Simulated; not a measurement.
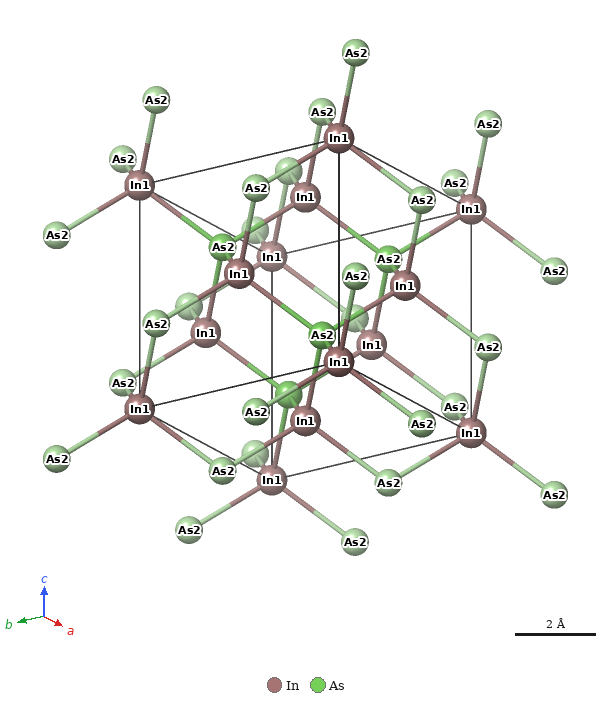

Figure 1. The input geometry of run 1 (ball-and-stick view of the cell 4 times as large as that of the calculation, set on its symmetry axes, seen at an oblique angle; neighbours outside the cell are drawn fainter; atoms are numbered from 1 in the order of the input). Near neighbours in the crystal (not all of them lie inside the picture): In has 4 As at 2.61 Å; As has 4 In at 2.61 Å.

# InAs: a changed input and its effect

System: InAs (2 atoms in the cell).
Method of run 1: DFT, r2SCAN, dispersion d3bj, plane waves, PAW, no spin polarisation.

The structure derives from an entry of the Crystallography Open Database. Text and figures count atoms from 1; the logs count them from 0 in places.

The input, run 1:
```yaml
crystal:
  lattice:
    - [0.0, 3.018, 3.018]
    - [3.018, 0.0, 3.018]
    - [3.018, 3.018, 0.0]
  atoms:
    - { symbol: In, position: [0.0, 0.0, 0.0] }
    - { symbol: As, position: [0.75, 0.75, 0.75] }
kpoints:
  mp_grid: { grid: [12, 12, 12] }
scf:
  occupations: { method: fermi_dirac, width: 0.05 }
  algorithm: direct_min
hamiltonian:
  xc: r2scan
  pseudopotentials: { kind: paw }
  dispersion: d3bj
relax:
  f_tol: 0.002
  max_steps: 80
  cell: {}
output:
  forces: true
  stress: true
```

Command:
```bash
dft run input.yaml --threads 1 --pin off --max-ram 3072MiB --backend cpu --events-out ev --progress --plain --runs-dir out
```

Hardware: 1 thread of Intel Xeon @ 2.50GHz (Skylake/Cascade Lake), 12 GiB of memory available, shared host.

Output, shortened to warnings, some set-up lines, iterations and results (run 1):
```
Warning: the engine holds no damping parameters fitted to this dispersion correction and functional, so the run takes those fitted to r2scan beside the three-body term, which d3bj leaves out (hamiltonian.dispersion, under Limitations)
Basis set: ecut = 500 eV, 1411 PW (Γ), exchange–correlation on 128×128×128 points (64 copies of the dense FFT grid, shifted against one another)
Symmetry: 24 space group operations
k-points: 72 of 1728 (time reversal used)
Initial density: superposition of atomic densities (neutral atoms: chi_scale 0, normalization atom), corrected by the library's trained network
[...]
SCF iter   1: F=—  HF=-10477.466500 eV  |F-HF|=—  |Δ(HF+E_count)|=         —  Δρ=5.92e-3  dr2=1.09e-2  dr2_τ=8.58e-3  ethr=1.77e-3  ⟨swp⟩=8.0  Hψ=5674  notcnv=0
SCF iter   2: F=—  HF=-10477.477819 eV  |F-HF|=—  |Δ(HF+E_count)|=   1.13e-2  Δρ=2.89e-3  dr2=3.28e-3  dr2_τ=5.10e-5  ethr=3.90e-5  ⟨swp⟩=4.6  Hψ=4217  notcnv=0  defer=9
SCF iter   3: F=—  HF=-10477.474995 eV  |F-HF|=—  |Δ(HF+E_count)|=   2.82e-3  Δρ=2.76e-4  dr2=5.81e-5  dr2_τ=7.79e-7  ethr=1.73e-7  ⟨swp⟩=4.7  Hψ=6743  notcnv=0
SCF iter   4: F=—  HF=-10477.474962 eV  |F-HF|=—  |Δ(HF+E_count)|=   3.35e-5  Δρ=2.10e-5  dr2=2.89e-7  dr2_τ=1.29e-8  ethr=1.73e-7  ⟨swp⟩=2.0  Hψ=2305  notcnv=0
SCF iter   5: F=-10477.474962 eV  HF=-10477.474962 eV  |F-HF|=3.17e-8  |Δ(HF+E_count)|=   1.98e-7  Δρ=7.94e-6  dr2=3.30e-8  dr2_τ=6.12e-10  ethr=1.03e-9  ⟨swp⟩=4.6  Hψ=4034  …
[... 16 lines ...]
SCF iter   3: F=—  HF=-10477.479973 eV  |F-HF|=—  |Δ(HF+E_count)|=   1.51e-8  Δρ=3.72e-6  dr2=6.12e-9  dr2_τ=3.57e-11  ethr=1.39e-10  ⟨swp⟩=4.0  Hψ=3215  notcnv=0
SCF iter   4: F=—  HF=-10477.479973 eV  |F-HF|=—  |Δ(HF+E_count)|=   3.07e-9  Δρ=2.91e-7  dr2=9.28e-11  dr2_τ=1.67e-12  ethr=1.00e-12  ⟨swp⟩=3.1  Hψ=4772  notcnv=0
SCF iter   5: F=-10477.479973 eV  HF=-10477.479973 eV  |F-HF|=3.64e-12  |Δ(HF+E_count)|=  4.00e-11  Δρ=3.24e-8  dr2=5.52e-13  dr2_τ=9.74e-15  ethr=1.00e-12  ⟨swp⟩=2.0  …
SCF 4 converged in 5 iterations: F = -10477.479973 eV  dr2 = 5.52e-13
relax step   4: F+E_penalty+E_count = -10477.47997334 eV  Δ(F+E_penalty+E_count) = -1.229e-4 eV  max|allowed force component| = 1.713e-17 eV/Å  Δτ_max = 0.0000 Å  P = -0.019 …
basis re-selected at this cell: Δ(F+E_penalty+E_count) = -1.229e-4 eV, ΔP = +0.002 GPa vs the last step (what re-selecting the basis moved, of the pressure what is left beyond the Pulay correction that the steps carried, after the strain that the cell walked since its last selection, with what the …
SCF converged after 5 iterations
Stability not checked: this state was not tested for a lower state beside it, because a direct minimisation reached the state, and no test of it is asked (direct_minimisation; see scf.lower_state_search)
Free energy (F): -10477.479973 eV
Harris-Foulkes:  -10477.479973 eV  (|F-HF|=3.64e-12)
Internal energy: -10477.479811 eV  (E = F + TS)
E sigma→0 (E₀):  -10477.479892 eV
Entropy (-TS):   -0.000162 eV (-0.081 meV/atom)
Fermi energy:    7.535730 eV
--- Per-component energies (eV) ---
  E_band       = -335.746953
  E_kinetic    = 346.376507
  E_local      = -3300.562039  (includes V_loc(G=0)·N_el)
  E_nonlocal   = -302.024192
  E_hartree    = 1596.822705
  E_xc         = -274.900600
  E_vxc        = -190.713670  (∫ρ·V_xc dr)
  E_paw        = -6033.068541  (= ΣΔE_a)
  E_vpaw       = -94.231173  (= ΣTr[D̂ρ^β])
  E_aug_tail   = 0.000000  (compensation charges beyond the density's cutoff)
  E_vtau       = 11.762156  (kinetic-family band-sum trace: ∫τ·v_τ [+ j·A + Jᵃ·Aᵃ] dr)
  E_ewald      = -2509.329337
  E_disp       = -0.302451  (pairwise vdW)
  E_core_change = -0.491862  (= ΣΔE_core)
  E_smearing   = -0.000162  (= −TS)
  E_closure    = 0.000000  (closes the sum)
  Σ components = -10477.479973   (vs F -10477.479973, Δ=0.00e0)
--- Forces (eV/Å), atoms counted from 1 ---
  atom   1  In    -0.00000000    -0.00000000     0.00000000
  atom   2  As     0.00000000     0.00000000    -0.00000000
  max |Σ_I F_I| component: 3.05e-17 eV/Å
--- Stress (GPa, compression-positive) ---
       -0.019175      -0.000000      -0.000000
       -0.000000      -0.019175       0.000000
       -0.000000       0.000000      -0.019175
  P = ⅓ Tr σ = -0.0192 GPa (-0.192 kbar)
--- Relaxed structure (3 steps of the walk, 3 accepted, 1 SCFs on fresh bases) ---
  F+E_penalty+E_count = -10477.47997334 eV   max|allowed force component| = 1.713e-17 eV/Å   (the final SCF, on the basis selected at the relaxed cell)
  cell:  # Å, volume = 56.2008 Å³
    - [-3.006269499408398e-33, 3.040214183734518, 3.040214183734518]
[...]
```

The input of run 2 differs as follows (lines with − go, lines with + come):
```diff
-  algorithm: direct_min
-  dispersion: d3bj
```

How does run 2 compare with run 1?

The total energies belong to different models, so their difference says nothing on which is more stable or more accurate. The volume per atom goes from 28.10 to 28.50 Å³.

Output, shortened to warnings, some set-up lines, iterations and results (run 2):
```
Basis set: ecut = 500 eV, 1411 PW (Γ), exchange–correlation on 128×128×128 points (64 copies of the dense FFT grid, shifted against one another)
Symmetry: 24 space group operations
k-points: 72 of 1728 (time reversal used)
Initial density: superposition of atomic densities (neutral atoms: chi_scale 0, normalization atom), corrected by the library's trained network
[...]
SCF iter   1: F=—  HF=-10477.157880 eV  |F-HF|=—  |Δ(HF+E_count)|=         —  Δρ=6.00e-3  dr2=1.12e-2  dr2_τ=8.61e-3  ethr=1.77e-3  ⟨swp⟩=6.0  Hψ=6499  notcnv=0
SCF iter   2: F=—  HF=-10477.165412 eV  |F-HF|=—  |Δ(HF+E_count)|=   7.53e-3  Δρ=1.69e-3  dr2=1.20e-3  dr2_τ=6.62e-5  ethr=4.01e-5  ⟨swp⟩=2.0  Hψ=3168  notcnv=0
SCF iter   3: F=—  HF=-10477.165717 eV  |F-HF|=—  |Δ(HF+E_count)|=   3.05e-4  Δρ=7.27e-4  dr2=1.75e-4  dr2_τ=3.91e-6  ethr=4.28e-6  ⟨swp⟩=1.3  Hψ=1426  notcnv=0
SCF iter   4: F=—  HF=-10477.165781 eV  |F-HF|=—  |Δ(HF+E_count)|=   6.38e-5  Δρ=6.66e-5  dr2=1.33e-6  dr2_τ=3.54e-8  ethr=6.27e-7  ⟨swp⟩=2.3  Hψ=1698  notcnv=0
SCF iter   5: F=—  HF=-10477.165780 eV  |F-HF|=—  |Δ(HF+E_count)|=   6.24e-7  Δρ=2.19e-5  dr2=5.93e-7  dr2_τ=5.93e-9  ethr=4.76e-9  ⟨swp⟩=2.7  Hψ=2340  notcnv=0
[... 27 lines ...]
SCF iter   3: F=—  HF=-10477.179620 eV  |F-HF|=—  |Δ(HF+E_count)|=   6.23e-7  Δρ=3.96e-6  dr2=9.22e-10  dr2_τ=1.45e-9  ethr=6.58e-11  ⟨swp⟩=2.3  Hψ=2045  notcnv=0
SCF iter   4: F=—  HF=-10477.179620 eV  |F-HF|=—  |Δ(HF+E_count)|=   2.99e-8  Δρ=3.91e-7  dr2=6.28e-11  dr2_τ=9.20e-12  ethr=3.29e-12  ⟨swp⟩=2.0  Hψ=2305  notcnv=0
SCF iter   5: F=-10477.179620 eV  HF=-10477.179620 eV  |F-HF|=3.64e-12  |Δ(HF+E_count)|=  1.16e-10  Δρ=1.65e-7  dr2=5.89e-12  dr2_τ=1.04e-12  ethr=1.00e-12  ⟨swp⟩=6.0  …
SCF 5 converged in 5 iterations: F = -10477.179620 eV  dr2 = 5.89e-12
relax step   5: F+E_penalty+E_count = -10477.17961968 eV  Δ(F+E_penalty+E_count) = -2.154e-4 eV  max|allowed force component| = 6.216e-18 eV/Å  Δτ_max = 0.0000 Å  P = +0.005 …
basis re-selected at this cell: Δ(F+E_penalty+E_count) = -2.154e-4 eV, ΔP = +0.004 GPa vs the last step (what re-selecting the basis moved, of the pressure what is left beyond the Pulay correction that the steps carried, after the strain that the cell walked since its last selection, with what the …
SCF converged after 5 iterations
Free energy (F): -10477.179620 eV
Harris-Foulkes:  -10477.179620 eV  (|F-HF|=3.64e-12)
Internal energy: -10477.179401 eV  (E = F + TS)
E sigma→0 (E₀):  -10477.179510 eV
Entropy (-TS):   -0.000219 eV (-0.110 meV/atom)
Fermi energy:    7.326516 eV
--- Per-component energies (eV) ---
  E_band       = -340.221788
  E_kinetic    = 345.956066
  E_local      = -3319.431958  (includes V_loc(G=0)·N_el)
  E_nonlocal   = -302.041475
  E_hartree    = 1604.091610
  E_xc         = -274.700511
  E_vxc        = -190.440260  (∫ρ·V_xc dr)
  E_paw        = -6033.049233  (= ΣΔE_a)
  E_vpaw       = -94.206195  (= ΣTr[D̂ρ^β])
  E_aug_tail   = 0.000001  (compensation charges beyond the density's cutoff)
  E_vtau       = 11.758795  (kinetic-family band-sum trace: ∫τ·v_τ [+ j·A + Jᵃ·Aᵃ] dr)
  E_ewald      = -2497.512038
  E_core_change = -0.491862  (= ΣΔE_core)
  E_smearing   = -0.000219  (= −TS)
  E_closure    = 0.000000  (closes the sum)
  Σ components = -10477.179620   (vs F -10477.179620, Δ=0.00e0)
--- Forces (eV/Å), atoms counted from 1 ---
  atom   1  In    -0.00000000     0.00000000     0.00000000
  atom   2  As     0.00000000     0.00000000     0.00000000
  max |Σ_I F_I| component: 1.53e-17 eV/Å
--- Stress (GPa, compression-positive) ---
        0.005139      -0.000000      -0.000000
        0.000000       0.005139       0.000000
       -0.000000       0.000000       0.005139
  P = ⅓ Tr σ = 0.0051 GPa (0.051 kbar)
--- Relaxed structure (4 steps of the walk, 4 accepted, 1 SCFs on fresh bases) ---
  F+E_penalty+E_count = -10477.17961968 eV   max|allowed force component| = 6.216e-18 eV/Å   (the final SCF, on the basis selected at the relaxed cell)
  cell:  # Å, volume = 57.0023 Å³
    - [-6.21635388013262e-33, 3.054599347990332, 3.054599347990332]
    - [3.054599347990332, 6.318261320790531e-33, 3.054599347990332]
    - [3.054599347990332, 3.054599347990332, 1.030538993653133e-32]
  atoms:
    - { symbol: In, position: [5.211540052737715e-34, -4.360676370658088e-34, -1.201844950937473e-33] }
[...]
```

The two runs side by side:

```csv
quantity,run 1,run 2
outcome,converged,converged
free energy per atom (eV),−5238.7400,−5238.5898
pressure (GPa),−0.02,0.01
volume per atom (Å³),28.10,28.50
largest force (eV/Å),0.000,0.000
irreducible k-points,72,72
SCF iterations,–,27
wall time (shared host),1.8 min,1.8 min
```

For run 1: Warnings: the dispersion correction has no parameters fitted for this combination and takes those fitted for r2SCAN with other terms.
